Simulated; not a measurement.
# Calculations on ZrN

**1. Relaxation**

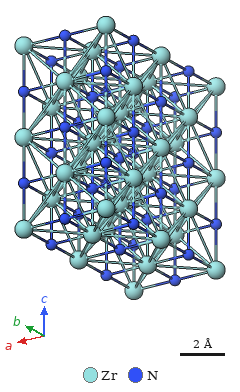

Crystalline ZrN (set up in Fm-3m), before the relaxation. A ball-and-stick model of the conventional cell (4 times the calculation's cell), repeated 1 × 2 × 2 with one cell outlined, seen from a free direction. Lengths and directions refer to the drawn axes.

Method: DFT LDA, scalar-relativistic, plane waves, PAW.

Input
```yaml
crystal:
  lattice:
    - [0.0, 2.28423, 2.28423]
    - [2.28423, 0.0, 2.28423]
    - [2.28423, 2.28423, 0.0]
  atoms:
    - { symbol: Zr, position: [0.0, 0.0, 0.0] }
    - { symbol: "N", position: [0.5, 0.5, 0.5] }
basis:
  ecutwfc: 420
kpoints:
  mp_grid: { grid: [16, 16, 16] }
hamiltonian:
  xc: lda
scf:
  occupations: { method: gaussian, width: 0.1 }
output:
  forces: true
  stress: true
  eigenvalues: true
  write_density: true
  write_potential: true
  elf: true
  volumetric_format: npy
relax:
  adjacent_minimum: "off"
  f_tol: 0.005
  max_steps: 80
  cell: { stress_tol: 0.05 }
```

Launched with:
```bash
dft run input.yaml --threads 1 --pin off --max-ram 3072MiB --backend cpu --events-out ev --progress --plain --runs-dir out
```

> Predict the outcome.

The atoms keep their places relative to the cell (all moves are under 0.005 Å). The drawn cell changes as follows: a = b = c 4.568 → 4.525 Å (−1.0 %); the volume changes by −2.9 %. Among the contacts that change: Zr1–Zr1 3.230 → 3.199 Å, Zr1–N2 2.284 → 2.262 Å. The space group stays Fm-3m (No. 225). After 4 accepted moves (6 points after the start) the energy has fallen by 16.8 meV per cell of the calculation. All forces vanish by symmetry, so only the cell relaxes. Pressure: −7.73 GPa at the start and 0.00 GPa at the end. The SCF was repeated twice at an unchanged geometry on a basis and grid sized afresh for the cell, which shifted the energy by 1.8 meV per cell of the calculation at most. Cost: 7.2 s on 1 thread of AMD EPYC 9R45 96-Core Processor (Zen 5), with other jobs on the host, peak memory 0.41 GiB.

After the run, drawn alike:

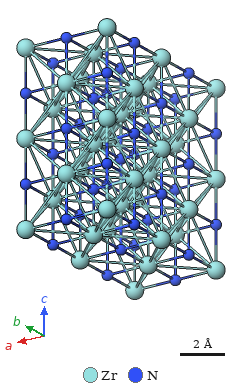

**2. Relaxation**

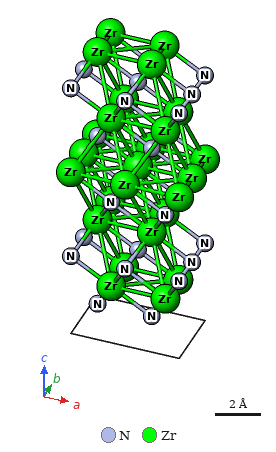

This is the input geometry for a relaxation of a slab of composition ZrN (cut from the Fm-3m phase). Style: ball-and-stick. Shown: the 2 × 2 repeat of the cell, outlined in the plane, without the vacuum, slightly off an axis.

Case: (1 1 1) slab, atoms relaxed. The slab is the (1 1 1) face of ZrN.

Level of theory: DFT PBEsol, scalar-relativistic, plane waves, PAW.

The input:
```yaml
crystal:
  lattice:
    - [3.2188796041, 0.0, 0.0]
    - [-1.6094398021, 2.7876315089, 0.0]
    - [0.0, 0.0, 26.8269188604]
  atoms:
    - { symbol: "N", position: [0.3333333333, 0.6666666667, 0.2795699364] }
    - { symbol: Zr, position: [0.6666666667, 0.3333333333, 0.328554395] }
    - { symbol: "N", position: [0.0, 0.0, 0.3775388536] }
    - { symbol: Zr, position: [0.3333333333, 0.6666666667, 0.4265233121] }
    - { symbol: "N", position: [0.6666666667, 0.3333333333, 0.4755077707] }
    - { symbol: Zr, position: [0.0, 0.0, 0.5244922293] }
    - { symbol: "N", position: [0.3333333333, 0.6666666667, 0.5734766879] }
    - { symbol: Zr, position: [0.6666666667, 0.3333333333, 0.6224611464] }
    - { symbol: "N", position: [0.0, 0.0, 0.671445605] }
    - { symbol: Zr, position: [0.3333333333, 0.6666666667, 0.7204300636] }
basis:
  ecutwfc: 420
kpoints:
  mp_grid: { grid: [12, 12, 1] }
hamiltonian:
  xc: pbesol
scf:
  occupations: { method: gaussian, width: 0.1 }
output:
  forces: true
  eigenvalues: true
  write_density: true
  write_potential: true
  elf: true
  volumetric_format: npy
relax:
  adjacent_minimum: "off"
  f_tol: 0.02
  max_steps: 60
efield:
  axis: 3
  dipole_correction: true
  ramp_width: 0.04
```

Launched with:
```bash
dft run input.yaml --threads 1 --pin off --max-ram 2560MiB --backend cpu --events-out ev --progress --plain --runs-dir out
```

Predict the outcome.

After 5 accepted moves (6 points after the start) the energy has fallen by 1.821 eV per cell of the calculation. The largest force component goes from 6.4 to 0.014 eV/Å. 1 step only repeated the SCF at the same geometry. The largest move relative to the structure's centre is that of N1, 0.29 Å along the normal (+c). Largest moves by element: N 0.29 Å, Zr 0.24 Å. The cell stays as it was. Near-neighbour distances that change, for instance: N1–Zr2 2.276 → 2.015 Å, Zr2–N3 2.276 → 2.479 Å, Zr2–Zr4 3.219 → 3.399 Å, Zr8–Zr10 3.219 → 3.145 Å. Bond angles that change, for instance: Zr2–N1–Zr2 90.0° → 106.0°, Zr2–N3–Zr2 90.0° → 81.0°, Zr2–N3–Zr4 180.0° → 171.5°. The run took 71 s on 1 thread of AMD EPYC 9R45 96-Core Processor (Zen 5), with other jobs on the host, peak memory 0.6 GiB.

After the run, drawn alike:

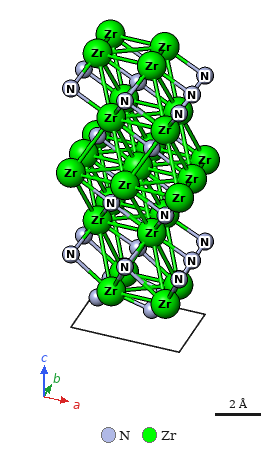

Limits of the set-up: the cell has an odd number of electrons but was run without spin polarisation.

**3. A change**

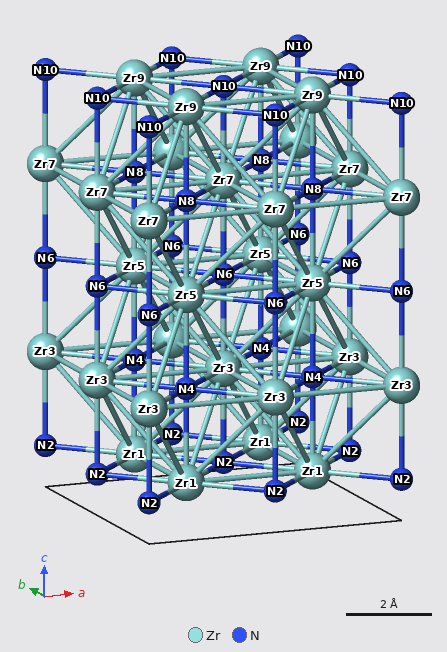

Reference structure: a (1 0 0) slab of ZrN as cut from the relaxed bulk. Style: ball-and-stick. Shown: the 2 × 2 repeat of the cell, outlined in the plane, without the vacuum, slightly off an axis.

The calculation used DFT PBEsol, scalar-relativistic, plane waves, PAW. (plane-wave cutoff 420 eV; occupations gaussian; smearing width 0.1 eV; no spin polarisation) The k-mesh is chosen for each cell (11×11×15, 11×11×1).

The variant: The atoms of the slab are relaxed at the bulk's in-plane cell.

**What does the calculation give for the changed structure?**

The surface energy (mean of the two faces) falls from 1.86 to 1.62 J/m². The top spacing, between the ZrN and ZrN planes, goes from 2.28 to 2.25 Å (−1.1 %), the bottom one (ZrN to ZrN) from 2.28 to 2.25 Å (−1.1 %). The top plane rumples by 0.18 Å. The cell doesn't change. The largest moves relative to the structure's centre, 0.12 Å, are those of Zr1 and Zr9. Zr9 goes along the normal (−c). Largest moves by element: Zr 0.12 Å, N 0.06 Å. Some distances before and after: N–Zr 2.276 → 2.165 to 2.338 Å, Zr–Zr 3.219 → 3.139 to 3.219 Å.

Drawn alike, the variant:

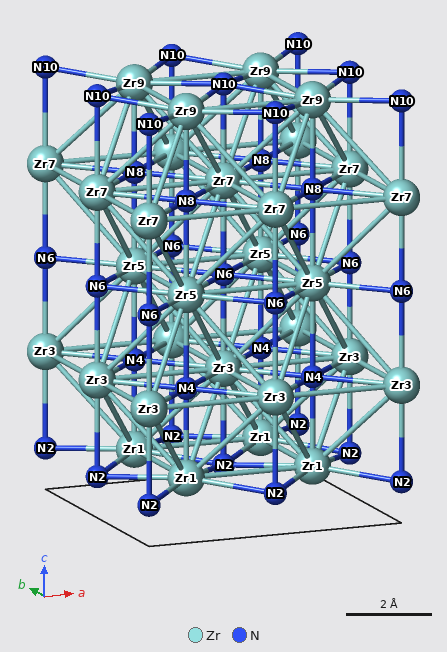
